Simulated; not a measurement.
# AlPt3: one candidate structure, part 2 of 3

Where does AlPt3 go from the start given, structure listed in a database for this formula (I4/mcm, No. 140)?

DFT PBE, scalar-relativistic, plane waves, PAW. The steps go on from the part before.

## (3) The relaxation

File input.yaml:

```yaml
crystal:
  lattice:
    - [-2.764406, 2.764406, 3.953202]
    - [2.764406, -2.764406, 3.953202]
    - [2.764406, 2.764406, -3.953202]
  atoms:
    - { symbol: Al, position: [0.75, 0.25, 0.5] }
    - { symbol: Al, position: [0.25, 0.75, 0.5] }
    - { symbol: Pt, position: [0.75, 0.75, 0.0] }
    - { symbol: Pt, position: [0.25, 0.25, 0.0] }
    - { symbol: Pt, position: [0.220136, 0.720136, 0.940272] }
    - { symbol: Pt, position: [0.779864, 0.279864, 0.059728] }
    - { symbol: Pt, position: [0.720136, 0.779864, 0.5] }
    - { symbol: Pt, position: [0.279864, 0.220136, 0.5] }
basis:
  ecutwfc: 420
kpoints:
  mp_grid: { grid: [10, 10, 10] }
hamiltonian:
  xc: pbe
scf:
  occupations: { method: gaussian, width: 0.1 }
output:
  forces: true
  stress: true
  eigenvalues: true
relax:
  adjacent_minimum: "off"
  f_tol: 0.01
  max_steps: 80
  cell: { stress_tol: 0.05 }
```

On the command line:

```sh
> dft run input.yaml --threads 1 --pin off --max-ram 2560MiB --backend cpu --events-out ev --progress --plain --runs-dir out
```

Standard output:

```text
Warning: RAYON_NUM_THREADS=1 ignored (pool sized by the plan → 1); use --threads N
Engine: dft, aarch64-unknown-linux-gnu
Pseudopotentials: kind: paw
Pseudopotential: Al, paw, valence charge 3, recommended cutoff 420 eV (normal), Al.paw
Pseudopotential: Pt, paw, valence charge 18, recommended cutoff 420 eV (normal), Pt.paw
Functional definition: PBE
  parameter kappa = 0.804
  parameter beta = 0.06672455060314922
  exchange = pbe_x(kappa = kappa, mu = beta*pi^2/3)
  correlation = pbe_c(beta = beta)
Crystal: 8 atoms, lattice volume = 120.841 Å³
Basis set: ecut = 420 eV, 2365 PW (Γ), exchange–correlation on 80×80×80 points (8 copies of the dense FFT grid, shifted against one another)
Bands: 69, of which v1, the nominal top of the filled ones, is band 57 counted from 1 (56 counted from 0)
Symmetry: 16 space group operations
Space group: I4/mcm (ITA 140), of the structure as read, at distance tolerance 4.9e-5 Å
k-points: 102 of 1000
Non-local potential: Al, projectors of the file, l = 0: 2, l = 1: 2, l = 2: 1
Non-local potential: Pt, projectors of the file, l = 0: 3, l = 1: 2, l = 2: 2, l = 3: 1
PAW form: soft (Blöchl's): semilocal exchange-correlation on the pseudo side does not see the compensation charge
PAW one-centre angular grid: Al, 110 points (default); XC on 64 Gauss nodes
PAW one-centre angular grid: Pt, 590 points (default); XC on 64 Gauss nodes
Initial density: superposition of atomic densities (neutral atoms: chi_scale 0, normalization atom), corrected by the library's trained network
Initial wavefunctions: pseudopotential atomic-orbital guess
Functional: x = pbe(κ = 0.804, μ = 0.2195149727645171), c = pbe(β = 0.06672455060314922)
SCF iter   1: F=—  HF=-76218.646669 eV  |F-HF|=—  |Δ(HF+E_count)|=         —  Δρ=6.55e-3  dr2=4.23e-2  ethr=1.77e-3  ⟨swp⟩=5.0  Hψ=24555  notcnv=0  defer=198
preconditioner: auto → Kerker (q_TF=auto, 2.702 Å⁻¹)  [metal: Δε(μ)=0.020 eV  Ē_g=8.100 eV  σ=0.100 eV  W_gap=0.11  n_scr=50 (ndim 8)  ℏωp=27.4 eV  f_vac=0.000  D(μ)=4.33/eV (n_scr^D=26)]
SCF iter   2: F=—  HF=-76218.644097 eV  |F-HF|=—  |Δ(HF+E_count)|=   2.57e-3  Δρ=3.48e-3  dr2=1.31e-2  ethr=3.71e-5  ⟨swp⟩=1.8  Hψ=8559  notcnv=0  defer=237
SCF iter   3: F=—  HF=-76218.642625 eV  |F-HF|=—  |Δ(HF+E_count)|=   1.47e-3  Δρ=5.26e-4  dr2=4.11e-4  ethr=1.15e-5  ⟨swp⟩=2.1  Hψ=9327  notcnv=0  defer=237
SCF iter   4: F=—  HF=-76218.642509 eV  |F-HF|=—  |Δ(HF+E_count)|=   1.16e-4  Δρ=1.35e-4  dr2=4.88e-5  ethr=3.61e-7  ⟨swp⟩=2.1  Hψ=9905  notcnv=0  defer=237
SCF iter   5: F=—  HF=-76218.642482 eV  |F-HF|=—  |Δ(HF+E_count)|=   2.70e-5  Δρ=4.92e-5  dr2=1.91e-6  ethr=4.28e-8  ⟨swp⟩=2.0  Hψ=9756  notcnv=0  defer=237
SCF iter   6: F=-76218.642482 eV  HF=-76218.642482 eV  |F-HF|=2.10e-8  |Δ(HF+E_count)|=   2.71e-7  Δρ=7.80e-6  dr2=6.59e-8  ethr=8.77e-11  ⟨swp⟩=7.3  Hψ=30766  notcnv=0
SCF 1 converged in 6 iterations: F = -76218.642482 eV  dr2 = 6.59e-8
relax step   1: F+E_penalty+E_count = -76218.64248173 eV  Δ(F+E_penalty+E_count) = +0.000e0 eV  max|allowed force component| = 7.248e-2 eV/Å  Δτ_max = 0.0000 Å  P = -0.500 GPa  Ω = 120.841 Å³  (6 SCF iters, dr2 threshold 1.00e-7 eV, accepted)
Crystal: 8 atoms, lattice volume = 120.469 Å³
Basis set: ecut = 420 eV, 2349 PW (Γ), exchange–correlation on 80×80×80 points (8 copies of the dense FFT grid, shifted against one another)
Initial density: handed on by an earlier stage of this run
Initial wavefunctions: those handed on with the density
iter 1 solved again at ethr=2.84e-6 eV; its pass at ethr=3.10e-3 eV (dr2=3.24e-3 eV) is discarded
SCF iter   1: F=—  HF=-76218.650883 eV  |F-HF|=—  |Δ(HF+E_count)|=         —  Δρ=2.62e-3  dr2=3.44e-3  ethr=2.84e-6  ⟨swp⟩=2.2  Hψ=26349  notcnv=0
preconditioner: auto → Kerker (q_TF=auto, 2.703 Å⁻¹)  [metal: Δε(μ)=0.006 eV  Ē_g=8.145 eV  σ=0.100 eV  W_gap=0.03  n_scr=50 (ndim 8)  ℏωp=27.5 eV  f_vac=0.000  D(μ)=4.42/eV (n_scr^D=26)]
SCF iter   2: F=—  HF=-76218.650397 eV  |F-HF|=—  |Δ(HF+E_count)|=   4.87e-4  Δρ=1.49e-3  dr2=1.23e-3  ethr=2.84e-6  ⟨swp⟩=1.0  Hψ=7038  notcnv=0
SCF iter   3: F=—  HF=-76218.650121 eV  |F-HF|=—  |Δ(HF+E_count)|=   2.76e-4  Δρ=1.50e-4  dr2=3.94e-5  ethr=1.08e-6  ⟨swp⟩=2.4  Hψ=10020  notcnv=0
SCF iter   4: F=—  HF=-76218.650104 eV  |F-HF|=—  |Δ(HF+E_count)|=   1.71e-5  Δρ=4.88e-5  dr2=3.43e-6  ethr=3.45e-8  ⟨swp⟩=2.1  Hψ=10115  notcnv=0
iter 5 did not close the SCF: its close was put off for the readings that it lacked (scf_convergence_deferred on its scf_iter line)
SCF iter   5: F=-76218.650102 eV  HF=-76218.650102 eV  |F-HF|=5.37e-8  |Δ(HF+E_count)|=   1.20e-6  Δρ=1.08e-5  dr2=1.19e-7  ethr=3.01e-9  ⟨swp⟩=2.0  Hψ=10247  notcnv=0
SCF iter   6: F=-76218.650102 eV  HF=-76218.650102 eV  |F-HF|=2.12e-9  |Δ(HF+E_count)|=   2.71e-8  Δρ=2.15e-6  dr2=4.97e-9  ethr=1.05e-10  ⟨swp⟩=2.0  Hψ=20430  notcnv=0
SCF 2 converged in 6 iterations: F = -76218.650102 eV  dr2 = 4.97e-9
relax step   2: F+E_penalty+E_count = -76218.65010245 eV  Δ(F+E_penalty+E_count) = -7.621e-3 eV  max|allowed force component| = 5.820e-2 eV/Å  Δτ_max = 0.0197 Å  P = +0.250 GPa  Ω = 120.469 Å³  energy of the carried Pulay correction = +1.708e-4 eV  (6 SCF iters, dr2 threshold 7.95e-7 eV, accepted)
Crystal: 8 atoms, lattice volume = 120.652 Å³
iter 1 solved again at ethr=4.05e-5 eV; its pass at ethr=3.10e-3 eV (dr2=4.62e-2 eV) is discarded
SCF iter   1: F=—  HF=-76218.669328 eV  |F-HF|=—  |Δ(HF+E_count)|=         —  Δρ=1.01e-2  dr2=4.73e-2  ethr=4.05e-5  ⟨swp⟩=1.4  Hψ=26877  notcnv=0
preconditioner: auto → Kerker (q_TF=auto, 2.703 Å⁻¹)  [metal: Δε(μ)=0.020 eV  Ē_g=8.151 eV  σ=0.100 eV  W_gap=0.11  n_scr=50 (ndim 8)  ℏωp=27.5 eV  f_vac=0.000  D(μ)=4.61/eV (n_scr^D=26)]
SCF iter   2: F=—  HF=-76218.662979 eV  |F-HF|=—  |Δ(HF+E_count)|=   6.35e-3  Δρ=5.76e-3  dr2=1.73e-2  ethr=4.05e-5  ⟨swp⟩=1.0  Hψ=7038  notcnv=0
SCF iter   3: F=—  HF=-76218.659402 eV  |F-HF|=—  |Δ(HF+E_count)|=   3.58e-3  Δρ=5.32e-4  dr2=4.24e-4  ethr=1.52e-5  ⟨swp⟩=2.0  Hψ=10136  notcnv=0
SCF iter   4: F=—  HF=-76218.659313 eV  |F-HF|=—  |Δ(HF+E_count)|=   8.83e-5  Δρ=1.12e-4  dr2=2.78e-5  ethr=3.72e-7  ⟨swp⟩=2.5  Hψ=10151  notcnv=0
SCF iter   5: F=—  HF=-76218.659302 eV  |F-HF|=—  |Δ(HF+E_count)|=   1.18e-5  Δρ=3.80e-5  dr2=2.13e-6  ethr=2.44e-8  ⟨swp⟩=2.2  Hψ=9993  notcnv=0
SCF iter   6: F=-76218.659301 eV  HF=-76218.659301 eV  |F-HF|=1.26e-8  |Δ(HF+E_count)|=   7.48e-7  Δρ=9.35e-6  dr2=6.70e-8  ethr=1.91e-10  ⟨swp⟩=5.4  Hψ=27227  notcnv=0
SCF 3 converged in 6 iterations: F = -76218.659301 eV  dr2 = 6.70e-8
relax step   3: F+E_penalty+E_count = -76218.65930085 eV  Δ(F+E_penalty+E_count) = -9.198e-3 eV  max|allowed force component| = 2.794e-2 eV/Å  Δτ_max = 0.0794 Å  P = +0.298 GPa  Ω = 120.652 Å³  energy of the carried Pulay correction = +8.653e-5 eV  (6 SCF iters, dr2 threshold 2.18e-7 eV, accepted)
[... 11 lines left out ...]
relax step   4: F+E_penalty+E_count = -76218.66056352 eV  Δ(F+E_penalty+E_count) = -1.263e-3 eV  max|allowed force component| = 7.438e-3 eV/Å  Δτ_max = 0.0233 Å  P = -0.105 GPa  Ω = 120.793 Å³  energy of the carried Pulay correction = +2.170e-5 eV  (6 SCF iters, dr2 threshold 5.46e-7 eV, accepted)
[... 11 lines left out ...]
relax step   5: F+E_penalty+E_count = -76218.66070456 eV  Δ(F+E_penalty+E_count) = -1.410e-4 eV  max|allowed force component| = 2.245e-4 eV/Å  Δτ_max = 0.0044 Å  P = -0.004 GPa  Ω = 120.754 Å³  energy of the carried Pulay correction = +3.962e-5 eV  (6 SCF iters, dr2 threshold 9.62e-8 eV, accepted)
Initial wavefunctions: pseudopotential atomic-orbital guess (no wavefunctions were taken with the density)
iter 1 solved again at ethr=6.12e-8 eV; its pass at ethr=3.10e-3 eV (dr2=6.98e-5 eV) is discarded
SCF iter   1: F=—  HF=-76218.660657 eV  |F-HF|=—  |Δ(HF+E_count)|=         —  Δρ=5.62e-5  dr2=1.15e-7  ethr=6.12e-8  ⟨swp⟩=3.0  Hψ=41003  notcnv=0
preconditioner: auto → Kerker (q_TF=auto, 2.702 Å⁻¹)  [metal: Δε(μ)=0.003 eV  Ē_g=8.148 eV  σ=0.100 eV  W_gap=0.02  n_scr=50 (ndim 8)  ℏωp=27.5 eV  f_vac=0.000  D(μ)=4.60/eV (n_scr^D=26)]
SCF iter   2: F=—  HF=-76218.660657 eV  |F-HF|=—  |Δ(HF+E_count)|=   3.14e-7  Δρ=2.85e-5  dr2=2.80e-8  ethr=1.01e-10  ⟨swp⟩=2.1  Hψ=11838  notcnv=0
SCF iter   3: F=—  HF=-76218.660659 eV  |F-HF|=—  |Δ(HF+E_count)|=   2.18e-6  Δρ=1.08e-6  dr2=2.28e-10  ethr=2.46e-11  ⟨swp⟩=2.1  Hψ=12822  notcnv=0
iter 4 did not close the SCF: its close was put off for the readings that it lacked (scf_convergence_deferred on its scf_iter line)
SCF iter   4: F=-76218.660659 eV  HF=-76218.660659 eV  |F-HF|=1.46e-11  |Δ(HF+E_count)|=   2.30e-9  Δρ=1.46e-7  dr2=1.31e-11  ethr=1.00e-12  ⟨swp⟩=1.0  Hψ=7038  notcnv=0
iter 5 did not close the SCF: its close was put off for the readings that it lacked (scf_convergence_deferred on its scf_iter line)
SCF iter   5: F=-76218.660659 eV  HF=-76218.660659 eV  |F-HF|=0.00e0  |Δ(HF+E_count)|=  1.46e-11  Δρ=2.73e-8  dr2=6.19e-13  ethr=1.00e-12  ⟨swp⟩=1.0  Hψ=7038  notcnv=0
iter 6 did not close the SCF: its close was put off for the readings that it lacked (scf_convergence_deferred on its scf_iter line)
SCF iter   6: F=-76218.660659 eV  HF=-76218.660659 eV  |F-HF|=1.46e-11  |Δ(HF+E_count)|=  1.46e-11  Δρ=6.34e-9  dr2=5.19e-14  ethr=1.00e-12  ⟨swp⟩=1.0  Hψ=7038  notcnv=0
iter 7 did not close the SCF: its close was put off for the readings that it lacked (scf_convergence_deferred on its scf_iter line)
SCF iter   7: F=-76218.660659 eV  HF=-76218.660659 eV  |F-HF|=2.91e-11  |Δ(HF+E_count)|=  5.82e-11  Δρ=1.64e-9  dr2=3.06e-15  ethr=1.00e-12  ⟨swp⟩=1.0  Hψ=7038  notcnv=0
SCF iter   8: F=-76218.660659 eV  HF=-76218.660659 eV  |F-HF|=0.00e0  |Δ(HF+E_count)|=  2.91e-11  Δρ=3.49e-10  dr2=1.83e-16  ethr=1.00e-12  ⟨swp⟩=1.0  Hψ=14508  notcnv=0
SCF 6 converged in 8 iterations: F = -76218.660659 eV  dr2 = 1.83e-16
relax step   6: F+E_penalty+E_count = -76218.66065949 eV  Δ(F+E_penalty+E_count) = +4.507e-5 eV  max|allowed force component| = 2.276e-4 eV/Å  Δτ_max = 0.0000 Å  P = -0.005 GPa  Ω = 120.754 Å³  stress off target by 9.90e-3 GPa  SCF on the basis re-selected at this cell (its energy is not comparable with the rows above)  (8 SCF iters)
basis re-selected at this cell: Δ(F+E_penalty+E_count) = +4.507e-5 eV, ΔP = -0.001 GPa vs the last step (what re-selecting the basis moved, of the pressure what is left beyond the Pulay correction that the steps carried, after the strain that the cell walked since its last selection, with what the two solves' SCF thresholds leave and, on support functions, any second-order correction that the steps lacked; it is no measure of the basis error at this ecutwfc). This SCF's stress stands 9.90e-3 GPa from its target on what of the cell is left free (relax.cell.stress_tol is 5.00e-2 GPa) and its largest allowed force component is 2.28e-4 eV/Å (relax.f_tol is 1.00e-2 eV/Å): within both
SCF converged after 8 iterations
Free energy (F): -76218.660659 eV
Harris-Foulkes:  -76218.660659 eV  (|F-HF|=0.00e0)
Internal energy: -76218.637649 eV  (E = F + TS)
E sigma→0 (E₀):  -76218.649154 eV
Entropy (-TS):   -0.023010 eV (-2.876 meV/atom)
Fermi energy:    19.485149 eV
--- Per-component energies (eV) ---
  E_band       = -1089.195403
  E_kinetic    = 3878.503902
  E_local      = -11178.769729  (includes V_loc(G=0)·N_el)
  E_nonlocal   = 1214.184386
  E_hartree    = 4307.992380
  E_xc         = -1654.945435
  E_vxc        = -1881.401037  (∫ρ·V_xc dr)
  E_paw        = -57657.811440  (= ΣΔE_a)
  E_vpaw       = -1737.698883  (= ΣTr[D̂ρ^β])
  E_aug_tail   = 0.001199  (compensation charges beyond the density's cutoff)
  E_ewald      = -15127.792911
  E_smearing   = -0.023010  (= −TS)
  E_closure    = -0.000000  (closes the sum)
  Σ components = -76218.660659   (vs F -76218.660659, Δ=0.00e0)
--- Forces (eV/Å), atoms counted from 1 ---
  atom   1  Al    -0.00000000    -0.00000000     0.00000000
  atom   2  Al    -0.00000000    -0.00000000     0.00000000
  atom   3  Pt     0.00000000    -0.00000000     0.00000000
  atom   4  Pt     0.00000000     0.00000000     0.00000000
  atom   5  Pt    -0.00022762    -0.00022762     0.00000000
  atom   6  Pt     0.00022762     0.00022762     0.00000000
  atom   7  Pt     0.00022762    -0.00022762    -0.00000000
  atom   8  Pt    -0.00022762     0.00022762     0.00000000
  max |Σ_I F_I| component: 2.99e-17 eV/Å
--- Stress (GPa, compression-positive) ---
       -0.009902       0.000000       0.000000
        0.000000      -0.009902       0.000000
        0.000000       0.000000       0.003663
  P = ⅓ Tr σ = -0.0054 GPa (-0.054 kbar)
--- Band table (eV; the first three rows and the last of 102) ---
  k-point 0: bands = ["-78.8434", "-78.8291", "-78.8291", "-78.8195", "-78.7947", "-78.7910", "-33.2849", "-33.2237", "-33.1905", "-33.1905", "-33.1844", "-33.1844", "-33.1682", "-33.0737", "-33.0062", "-33.0062", "-32.9348", "-32.9323", "-32.9323", "-32.9284", "-32.9232", "-32.9196", "-32.9045", "-32.9045", "9.0956", "11.8659", "12.7318", "13.2786", "13.3106", "13.3106", "13.8282", "13.9340", "13.9340", "13.9449", "14.3719", "15.6108", "15.6108", "15.9968", "16.9855", "16.9855", "17.0445", "17.0637", "17.0637", "17.0951", "17.1914", "17.2108", "17.4159", "17.5157", "17.5157", "17.9680", "18.3146", "18.5009", "18.8454", "18.8454", "19.1441", "19.2628", "19.8001", "20.0463", "20.0463", "20.7853", "20.9282", "20.9282", "22.9197", "23.6047", "23.8319", "23.8319", "25.3853", "26.0287", "26.5766"]
  k-point 1: bands = ["-78.8427", "-78.8291", "-78.8291", "-78.8200", "-78.7947", "-78.7911", "-33.2779", "-33.2198", "-33.1882", "-33.1858", "-33.1846", "-33.1788", "-33.1579", "-33.0747", "-33.0085", "-33.0076", "-32.9400", "-32.9378", "-32.9346", "-32.9329", "-32.9255", "-32.9212", "-32.9106", "-32.9072", "9.2192", "11.9334", "12.7613", "13.2753", "13.3169", "13.3976", "13.8776", "13.9843", "13.9936", "14.0169", "14.3547", "15.5688", "15.7101", "15.9647", "16.4696", "16.6237", "16.7119", "16.7739", "16.9594", "17.0083", "17.0374", "17.4397", "17.5544", "17.7229", "17.7740", "17.8366", "18.2847", "18.4610", "18.8919", "18.9193", "19.0895", "19.2276", "19.4864", "20.0970", "20.2273", "20.6778", "20.7420", "21.2122", "23.1552", "23.7425", "23.9426", "24.4416", "25.5400", "26.0231", "26.6776"]
  k-point 2: bands = ["-78.8409", "-78.8292", "-78.8291", "-78.8214", "-78.7947", "-78.7914", "-33.2581", "-33.2089", "-33.1848", "-33.1764", "-33.1725", "-33.1626", "-33.1330", "-33.0780", "-33.0161", "-33.0111", "-32.9569", "-32.9543", "-32.9536", "-32.9368", "-32.9293", "-32.9265", "-32.9235", "-32.9141", "9.5831", "12.1310", "12.8227", "13.2720", "13.4199", "13.6530", "13.7545", "14.1236", "14.1391", "14.3238", "14.3417", "15.4282", "15.7783", "15.9445", "16.0147", "16.1683", "16.2140", "16.3697", "16.5358", "16.7780", "16.8553", "17.2364", "17.5680", "17.7540", "17.9286", "18.0928", "18.2502", "18.2870", "18.5631", "18.6422", "18.6511", "19.0001", "19.5039", "19.8010", "20.3508", "20.5528", "21.7036", "21.8614", "23.7643", "24.2358", "24.3622", "25.0119", "25.7297", "26.1236", "27.6736"]
  k-point 101: bands = ["-78.8396", "-78.8291", "-78.8291", "-78.8195", "-78.7948", "-78.7947", "-33.1739", "-33.1686", "-33.1523", "-33.1523", "-33.1201", "-33.0988", "-33.0988", "-33.0755", "-33.0407", "-33.0315", "-33.0170", "-33.0170", "-33.0143", "-33.0143", "-32.9362", "-32.9362", "-32.9349", "-32.9218", "11.6851", "11.7280", "12.8254", "13.4279", "13.4279", "14.0610", "14.1321", "14.6184", "14.6184", "14.7574", "14.8955", "15.1120", "15.1861", "15.1861", "15.7946", "15.7946", "15.8115", "16.0461", "16.1932", "16.4316", "16.4316", "16.8892", "17.1763", "17.2161", "17.4095", "17.4885", "17.4944", "17.4944", "17.5472", "17.5472", "17.6623", "18.2610", "19.1003", "19.8967", "21.0854", "21.0854", "24.6044", "24.6348", "24.6348", "25.8436", "25.8436", "26.2116", "26.6799", "26.8071", "27.8642"]
--- Relaxed structure (5 steps of the walk, 5 accepted, 1 SCFs on fresh bases) ---
  F+E_penalty+E_count = -76218.66065949 eV   max|allowed force component| = 2.276e-4 eV/Å   (the final SCF, on the basis selected at the relaxed cell)
  cell:  # Å, volume = 120.7542 Å³
    - [-2.7561600225345506, 2.7561600225345506, 3.9740506909900146]
    - [2.7561600225345506, -2.7561600225345506, 3.9740506909900146]
    - [2.7561600225345506, 2.7561600225345506, -3.9740506909900146]
  atoms:
    - { symbol: Al, position: [0.7499999999999999, 0.25, 0.5] }
    - { symbol: Al, position: [0.25, 0.7499999999999999, 0.5] }
    - { symbol: Pt, position: [0.7499999999999999, 0.7499999999999999, -9.02061779896535e-19] }
    - { symbol: Pt, position: [0.24999999999999997, 0.24999999999999997, -9.020617798965348e-19] }
    - { symbol: Pt, position: [0.20989517367427543, 0.7098951736742755, 0.9197903473485509] }
    - { symbol: Pt, position: [0.7901048263257245, 0.29010482632572454, 0.08020965265144911] }
    - { symbol: Pt, position: [0.7098951736742753, 0.7901048263257244, 0.5] }
    - { symbol: Pt, position: [0.29010482632572454, 0.20989517367427543, 0.5] }
```

It took 4.7 min on 1 thread of Arm Neoverse V2, shared host; peak memory 0.8 GiB.

Step by step:

| step | energy from step 1 (eV/cell) | largest force component (eV/Å) | pressure (GPa) | volume (Å³) |
| --- | --- | --- | --- | --- |
| 1 | 0.0000 | 0.0725 | -0.50 | 120.84 |
| 2 | -0.0076 | 0.0582 | 0.25 | 120.47 |
| 3 | -0.0168 | 0.0279 | 0.30 | 120.65 |
| 4 | -0.0181 | 0.0074 | -0.11 | 120.79 |
| 5 | -0.0182 | 0.0002 | 0.00 | 120.75 |
| 6 | -0.0182 | 0.0002 | -0.01 | 120.75 |

Step 1 is the start. Step 6 repeats the geometry before it on a plane-wave basis chosen anew for that cell, so its energy need not be comparable with the rows above.

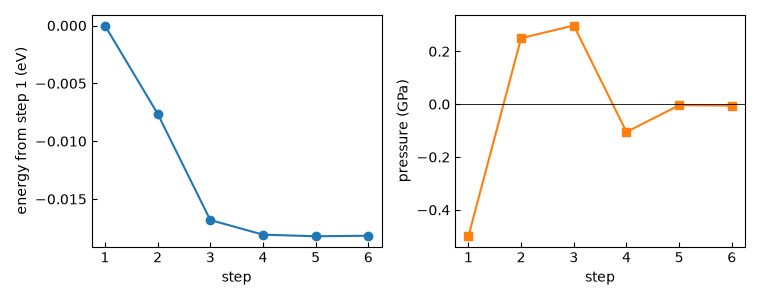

Energy and pressure along the relaxation.

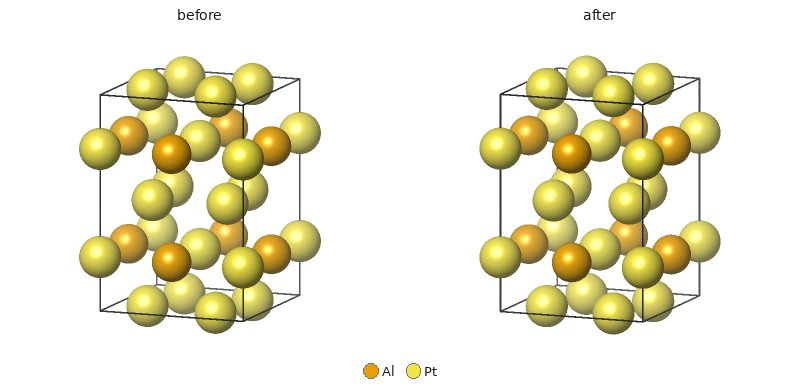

Before and after, at one scale. The change is too small to see at this scale.

Lengths and angles in the start's conventional setting:

|  | before | after | change |
| --- | --- | --- | --- |
| a (Å) | 5.529 | 5.512 | -0.3 % |
| b (Å) | 5.529 | 5.512 | -0.3 % |
| c (Å) | 7.906 | 7.948 | +0.5 % |
| volume (Å³/atom) | 15.11 | 15.09 | -0.1 % |
| shortest distance (Å) | 2.621 | 2.574 | -1.8 % |
| space group (0.01 Å) | I4/mcm | I4/mcm | same |

Forces and stress were held to the start's 16 operations: a distortion of lower symmetry was not tested.

[end of part 2 of 3]
